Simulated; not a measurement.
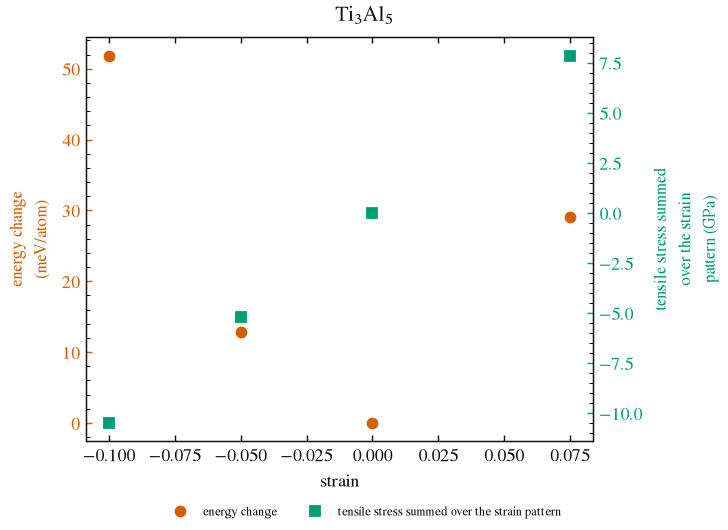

The figure shows the energy change and tensile stress summed over the strain pattern against strain for Ti₃Al₅, space group P4/mmm (No. 123).

The given structure:
```xyz
8
Lattice="3.8983 0.0000 0.0000 0.0000 3.8983 0.0000 0.0000 0.0000 8.3249" Properties=species:S:1:pos:R:3 pbc="T T T"
Ti    0.0000    0.0000    4.1625
Ti    1.9491    1.9491    0.0000
Ti    1.9491    1.9491    4.1625
Al    0.0000    1.9491    2.0923
Al    0.0000    1.9491    6.2326
Al    1.9491    0.0000    2.0923
Al    1.9491    0.0000    6.2326
Al    0.0000    0.0000    0.0000
```

Calculation: homogeneous strain of a crystal along one Voigt pattern with engineering shear, fractional coordinates fixed, by plane-wave density functional theory with PAW datasets, free energies less that of the undisturbed cell; scalar-relativistic. Level: r2SCAN, no spin polarisation.

wave cutoff 500 eV; k mesh 10×10×6; occupations Gaussian; smearing width 0.15 eV; k shift (0, 0, 0) (mesh steps); start relaxed; strain pattern (0, 0, 0, 0, 0, 1) (xx yy zz yz xz xy with engineering shear).

The point at strain 0.025 is left out of the plot. What does the calculation give there?

```
strain  energy change (meV/atom)  tensile stress summed over the strain pattern (GPa)
 0.025                      3.17                                                  2.6
```

Cost: 5 of the runs behind this (r2SCAN single point; inputs of 8 atoms) needed 30 to 59 s of wall time each (median 55 s), on 2 threads of AMD EPYC 7R43 (Zen 3). Launch command: `dft run input.yaml --threads 2 --pin off --max-ram 5120MiB --backend cpu --events-out ev --progress --plain --runs-dir out`. The hosts were shared, and the program was a development build.
